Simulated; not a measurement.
**AlPO$_{4}$: density, localisation and related maps**

Input file:

```
crystal:
  lattice:
    - [4.927, 0.0, 0.0]
    - [-2.4635, 4.2669071644, 0.0]
    - [0.0, 0.0, 10.918]
  atoms:
    - { symbol: Al, position: [0.4651, 0.0, 0.3333333333] }
    - { symbol: Al, position: [0.0, 0.4651, 0.6666666667] }
    - { symbol: Al, position: [0.5349, 0.5349, 0.0] }
    - { symbol: P, position: [0.4655, 0.0, 0.8333333333] }
    - { symbol: P, position: [0.0, 0.4655, 0.1666666667] }
    - { symbol: P, position: [0.5345, 0.5345, 0.5] }
    - { symbol: O, position: [0.4146, 0.2593, 0.8824] }
    - { symbol: O, position: [0.7407, 0.1553, 0.2157333333] }
    - { symbol: O, position: [0.8447, 0.5854, 0.5490666667] }
    - { symbol: O, position: [0.2593, 0.4146, 0.1176] }
    - { symbol: O, position: [0.1553, 0.7407, 0.7842666667] }
    - { symbol: O, position: [0.5854, 0.8447, 0.4509333333] }
    - { symbol: O, position: [0.4189, 0.2933, 0.397] }
    - { symbol: O, position: [0.7067, 0.1256, 0.7303333333] }
    - { symbol: O, position: [0.8744, 0.5811, 0.0636666667] }
    - { symbol: O, position: [0.2933, 0.4189, 0.603] }
    - { symbol: O, position: [0.1256, 0.7067, 0.2696666667] }
    - { symbol: O, position: [0.5811, 0.8744, 0.9363333333] }
kpoints:
  mp_grid: { grid: [5, 5, 2] }
scf:
  occupations: { method: fermi_dirac, width: 0.02 }
hamiltonian:
  xc: pbe
  pseudopotentials: { kind: paw }
output:
  forces: true
  stress: true
  populations: true
  efg:
    quadrupole_moments_barn: { Al: 0.1466, O: -0.02558 }
    contact_densities: true
  write_density: true
  write_potential: true
  elf: true
  volumetric_format: npy
```

Command:

```sh
dft run input.yaml --threads 1 --pin off --max-ram 2560MiB --backend cpu --events-out ev --progress --plain --runs-dir out
```

Below, planes, directions and counts refer to the conventional cell (a = 4.93 Å, b = 4.93 Å, c = 10.92 Å, α = 90.00°, β = 90.00°, γ = 120.00°).

Space group P3₁21; not relaxed (largest force 0.9 eV/Å); computed pressure about 8 GPa in this cell.

Computed with DFT, PBE, plane-wave PAW, default files, scalar-relativistic.

Core electrons are frozen (PAW), and the valence fields are smoothed inside the atomic spheres.

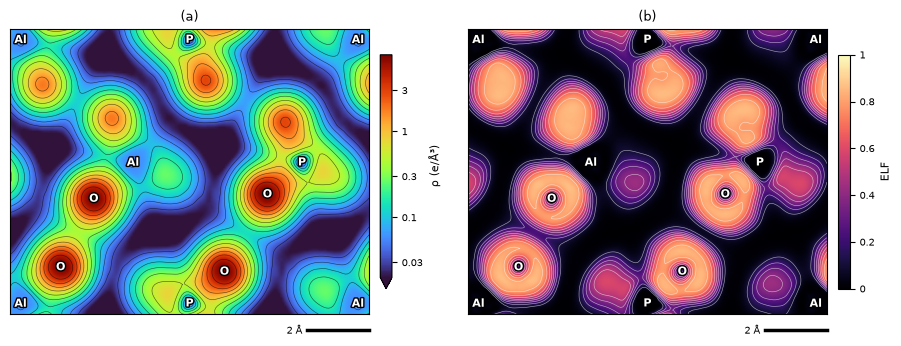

Figure 1. (a) valence charge density (pseudo); (b) electron localisation function on the (110) plane of the conventional cell.

### What do the fields say about this system?

- The plane passes through Al, P and O nuclei.
- Atoms just off the plane (O, 0.5 Å away) can leave unmarked features too.
- P–O (1.52 Å): ρ is about 1.8 e/Å³ halfway; the ELF peaks at about 0.85 between the atoms; a shared but strongly polarised pair.
- Al–O (1.74 Å): the density is about 0.77 e/Å³ at the midpoint; the ELF peaks at about 0.85 in the valence shell of O, 0.7 Å from its nucleus, and is about 0.80 at the midpoint.
- Between the atoms the lowest density in this plane is 0.008 e/Å³.
- The ELF also peaks beside O, away from the bonds: lone-pair regions.

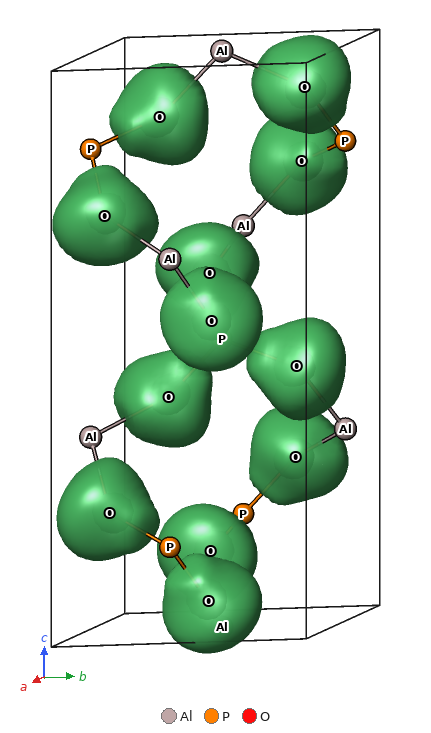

Figure 2. Isosurface of the electron localisation function at 0.7 (green), seen slightly off an axis. Core shells and regions of very low density are left out. Sticks mark near contacts.

### Where are the electrons localised?

The surface consists of twelve regions on O in which the atom's valence shell and bonds are merged, counted in one cell of 18 atoms. Regions shared between cells count once. Along the contacts the grid gives the following. Al–O (1.72 Å): the ELF peaks at about 0.85 in the valence shell of O, 0.7 Å from its nucleus, and is about 0.80 at the midpoint.

### Does the calculation make it a metal, or give it a gap?

It is gapped, with a Kohn–Sham gap of 6.0 eV at the computed k-points, an upper bound to the gap of this method.

The run behind this (18 atoms in its input) needed 26 s (wall time) on one thread of Intel Xeon Platinum 8488C (Sapphire Rapids). The host was shared with other jobs. The program was a development build.
